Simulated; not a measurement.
# ZrO₂: single-point calculation

ZrO₂ (Fm-3m, 3 atoms in the cell), computed with DFT, PBE, plane waves, PAW, no spin polarisation.

The structure derives from an entry of the Crystallography Open Database.

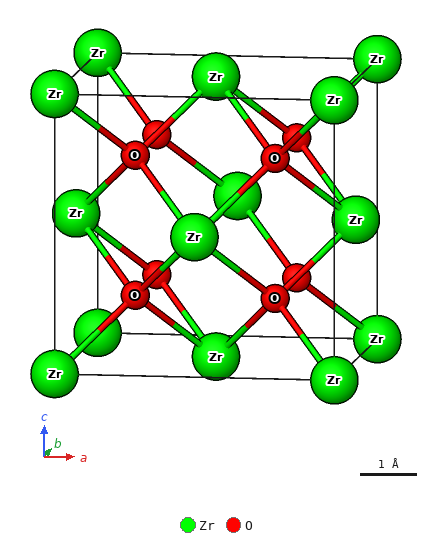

Figure 1. The structure as given in the input (ball-and-stick view of the cell 4 times as large as that of the calculation, set on its symmetry axes, seen at an oblique angle). Near neighbours in the crystal (not all of them lie inside the picture): Zr has 8 O at 2.22 Å; O has 4 Zr at 2.22 Å.

Key numbers

- outcome: converged
- space group (tolerance 0.01 Å): Fm-3m (225)
- electrons treated: 24
- free energy: −5323.8191 eV
- Fermi energy: 11.907 eV
- gap on the k-point mesh: 3.32 eV
- gap on the band path: 3.32 eV
- pressure: 0.00 GPa
- largest force (length of the vector): under 0.001 eV/Å
- hardware: 1 thread of Intel Xeon @ 2.90GHz (Ice Lake), 192 GiB of memory available, shared host
- wall time: 21 s
- peak memory: 0.36 GiB

Remarks

These settings are looser than, or depart from, a standard set-up, so the numbers are not reference values for this system.

The input
```yaml
crystal:
  lattice:
    - [0.0, 2.5578908297, 2.5578908297]
    - [2.5578908297, 0.0, 2.5578908297]
    - [2.5578908297, 2.5578908297, 0.0]
  atoms:
    - { symbol: Zr, position: [0.0, 0.0, 0.0] }
    - { symbol: O, position: [0.25, 0.25, 0.25] }
    - { symbol: O, position: [0.75, 0.75, 0.75] }
basis:
  ecutwfc: 420
kpoints:
  mp_grid: { grid: [4, 4, 4] }
  band_path:
    path:
      - [[0.0, 0.0, 0.0], [0.5, 0.0, 0.5], [0.625, 0.25, 0.625]]
      - [[0.375, 0.375, 0.75], [0.0, 0.0, 0.0], [0.5, 0.5, 0.5], [0.5, 0.25, 0.75], [0.5, 0.0, 0.5]]
    npoints: 14
hamiltonian:
  xc: pbe
scf:
  occupations: { method: fixed }
  n_extra_bands: 7
output:
  forces: true
  stress: true
  eigenvalues: true
  populations: true
  dos: { projected: true, de: 0.02, nscf_kmesh: { grid: [6, 6, 6] } }
  bader: true
  write_density: true
  write_potential: true
  elf: true
  volumetric_format: npy
```

Launched with:
```bash
dft run input.yaml --threads 1 --pin off --max-ram 2560MiB --backend cpu --events-out ev --progress --plain --runs-dir out
```

Log
```
scf.n_extra_bands = 7 over 12 filled bands (N_el = 24.0): the run solves 19 bands
Engine: dft, x86_64-unknown-linux-gnu
Pseudopotentials: kind: paw
Pseudopotential: Zr, paw, valence charge 12, recommended cutoff 420 eV (normal), Zr.paw
Pseudopotential: O, paw, valence charge 6, recommended cutoff 420 eV (normal), O.paw
Functional definition: PBE
  parameter kappa = 0.804
  parameter beta = 0.06672455060314922
  exchange = pbe_x(kappa = kappa, mu = beta*pi^2/3)
  correlation = pbe_c(beta = beta)
Crystal: 3 atoms, lattice volume = 33.472 Å³
Basis set: ecut = 420 eV, 645 PW (Γ), exchange–correlation on 50×50×50 points (8 copies of the dense FFT grid, shifted against one another)
Bands: 19, of which v1, the nominal top of the filled ones, is band 12 counted from 1 (11 counted from 0)
Symmetry: 48 space group operations
Space group: Fm-3m (ITA 225), of the structure as read, at distance tolerance 3.2e-5 Å
k-points: 8 of 64
Non-local potential: Zr, projectors of the file, l = 0: 3, l = 1: 2, l = 2: 2, l = 3: 2
Non-local potential: O, projectors of the file, l = 0: 2, l = 1: 2, l = 2: 1
PAW form: soft (Blöchl's): semilocal exchange-correlation on the pseudo side does not see the compensation charge
PAW one-centre angular grid: Zr, 590 points (default); XC on 64 Gauss nodes
PAW one-centre angular grid: O, 110 points (default); XC on 64 Gauss nodes
Initial density: superposition of atomic densities (neutral atoms: chi_scale 0, normalization atom), corrected by the library's trained network
Initial wavefunctions: pseudopotential atomic-orbital guess
Functional: x = pbe(κ = 0.804, μ = 0.2195149727645171), c = pbe(β = 0.06672455060314922)
SCF iter   1: F=—  HF=-5323.819824 eV  |F-HF|=—  |Δ(HF+E_count)|=         —  Δρ=2.15e-3  dr2=1.08e-3  ethr=1.77e-3  ⟨swp⟩=3.9  Hψ=617  notcnv=0  defer=40
preconditioner: auto → none  [insulator: Δε(μ)=3.350 eV  Ē_g=19.449 eV  n_scr=14 (ndim 8)  ℏωp=30.1 eV  f_vac=0.025  ε∞_Penn≈3.4]
SCF iter   2: F=—  HF=-5323.819093 eV  |F-HF|=—  |Δ(HF+E_count)|=   7.31e-4  Δρ=1.43e-3  dr2=5.48e-4  ethr=4.52e-6  ⟨swp⟩=2.0  Hψ=326  notcnv=0  defer=40
SCF iter   3: F=—  HF=-5323.818983 eV  |F-HF|=—  |Δ(HF+E_count)|=   1.10e-4  Δρ=5.63e-4  dr2=1.88e-5  ethr=2.28e-6  ⟨swp⟩=2.1  Hψ=201  notcnv=0  defer=40
SCF iter   4: F=—  HF=-5323.819137 eV  |F-HF|=—  |Δ(HF+E_count)|=   1.54e-4  Δρ=1.75e-4  dr2=1.96e-6  ethr=7.84e-8  ⟨swp⟩=2.0  Hψ=210  notcnv=0  defer=18
iter 5 did not close the SCF: its close was put off for the readings that it lacked (scf_convergence_deferred on its scf_iter line)
SCF iter   5: F=-5323.819145 eV  HF=-5323.819145 eV  |F-HF|=4.73e-8  |Δ(HF+E_count)|=   8.03e-6  Δρ=1.62e-5  dr2=3.07e-8  ethr=8.15e-9  ⟨swp⟩=2.0  Hψ=238  notcnv=0  defer=19
SCF iter   6: F=-5323.819145 eV  HF=-5323.819145 eV  |F-HF|=1.25e-9  |Δ(HF+E_count)|=   6.36e-8  Δρ=3.26e-6  dr2=2.25e-9  ethr=1.28e-10  ⟨swp⟩=10.8  Hψ=1051  notcnv=0
SCF 1 converged in 6 iterations: F = -5323.819145 eV  dr2 = 2.25e-9
  greatest PAW one-centre occupation: 0.995 electrons in one spin orbital (limit 2), on the Zr atom at site 0 (counted from 0), in its partial waves of l = 0
```

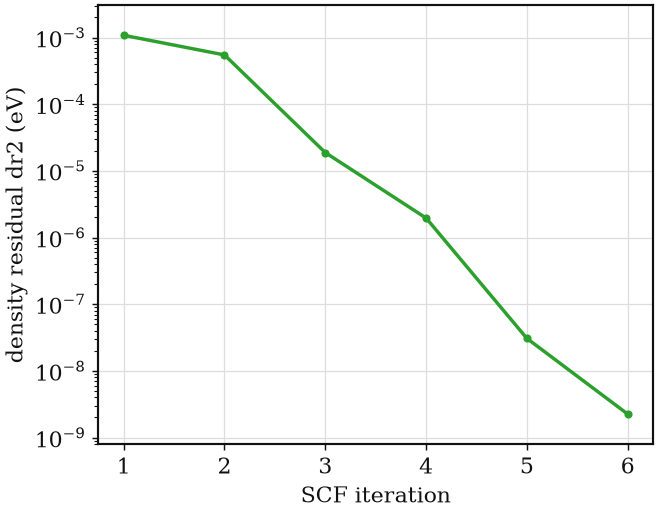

Figure 2. Convergence of the self-consistent field: density residual dr2 against the SCF iteration. The residual falls at every step.

```
NSCF: frozen V_eff on 86 k-points
NSCF: frozen V_eff on 16 k-points
SCF converged after 6 iterations
Free energy (F): -5323.819145 eV
Harris-Foulkes:  -5323.819145 eV  (|F-HF|=1.25e-9)
Internal energy: -5323.819145 eV  (E = F + TS)
E sigma→0 (E₀):  -5323.819145 eV
Fermi energy:    11.907294 eV
--- Per-component energies (eV) ---
  E_band       = -66.641677
  E_kinetic    = 686.611327
  E_local      = -1151.654298  (includes V_loc(G=0)·N_el)
  E_nonlocal   = 171.088186
  E_hartree    = 379.846827
  E_xc         = -311.773636
  E_vxc        = -382.585553  (∫ρ·V_xc dr)
  E_paw        = -3268.709063  (= ΣΔE_a)
  E_vpaw       = -149.798806  (= ΣTr[D̂ρ^β])
  E_aug_tail   = 0.004985  (compensation charges beyond the density's cutoff)
  E_ewald      = -1829.233474
  E_smearing   = -0.000000  (= −TS)
  E_closure    = -0.000000  (closes the sum)
  Σ components = -5323.819145   (vs F -5323.819145, Δ=0.00e0)
--- Forces (eV/Å), atoms counted from 1 ---
  atom   1  Zr    -0.00000000     0.00000000     0.00000000
  atom   2  O      0.00000000     0.00000000    -0.00000000
  atom   3  O     -0.00000000    -0.00000000    -0.00000000
  max |Σ_I F_I| component: 5.78e-18 eV/Å
--- Stress (GPa, compression-positive) ---
        0.003014       0.000000       0.000000
        0.000000       0.003014      -0.000000
       -0.000000      -0.000000       0.003014
  P = ⅓ Tr σ = 0.0030 GPa (0.030 kbar)
--- Band table (eV; the first three rows and the last of 8) ---
  k-point 0: bands = ["-36.2467", "-14.0636", "-14.0636", "-14.0636", "-6.2180", "-3.7132", "6.7634", "6.7634", "6.7634", "11.3796", "11.3796", "11.3796", "15.2244", "15.2244", "18.3745", "21.0884", "21.0884", "21.0884", "26.1740"]
  k-point 1: bands = ["-36.2251", "-14.4012", "-14.0967", "-14.0967", "-5.5583", "-4.1386", "7.2738", "7.2738", "8.1329", "10.2839", "10.6255", "10.6255", "15.8963", "15.8963", "18.6222", "20.4561", "20.4561", "20.8503", "25.0993"]
  k-point 2: bands = ["-36.2034", "-14.7019", "-14.1293", "-14.1293", "-5.2682", "-4.0907", "7.7648", "7.7648", "9.4082", "9.4474", "10.2788", "10.2788", "15.8430", "15.8430", "17.8513", "20.2088", "20.2088", "20.9003", "25.6594"]
  k-point 7: bands = ["-36.1891", "-14.5004", "-14.5004", "-14.2306", "-4.5209", "-4.5209", "7.2305", "7.3099", "9.5562", "9.5562", "10.5487", "11.7101", "16.2837", "16.4120", "18.0642", "18.0642", "19.1886", "24.1338", "27.6666"]
--- Löwdin populations: 3 sites ---
  site symbol       q [e]
     0     Zr     10.5059
     1      O      6.6954
     2      O      6.6954
  spilling = 0.004303 (of n_electrons = 24.000000)
--- Bader charges: 3 sites ---
  site symbol  charge [e]  shift [e]
     0     Zr      2.6324     0.0008
     1      O     -1.3162     0.0004
     2      O     -1.3162     0.0004
  estimated error of the sums over rays = 2.3e-4 e
```

File bader_charges.tsv
```
# site	symbol	x_ang	y_ang	z_ang	partial_charge_e	electrons	volume_ang3	relative_density_drop	shared_charge_e	partial_wave_shift_e
# quadrature_error_electrons = 2.3e-4
0	Zr	0.0000	0.0000	0.0000	2.63238	37.36762	9.96	-	2.63238	0.00078
1	O	1.2789	1.2789	1.2789	-1.31617	9.31617	11.76	-	-1.31617	0.00039
2	O	3.8368	3.8368	3.8368	-1.31621	9.31621	11.76	-	-1.31621	0.00039
```
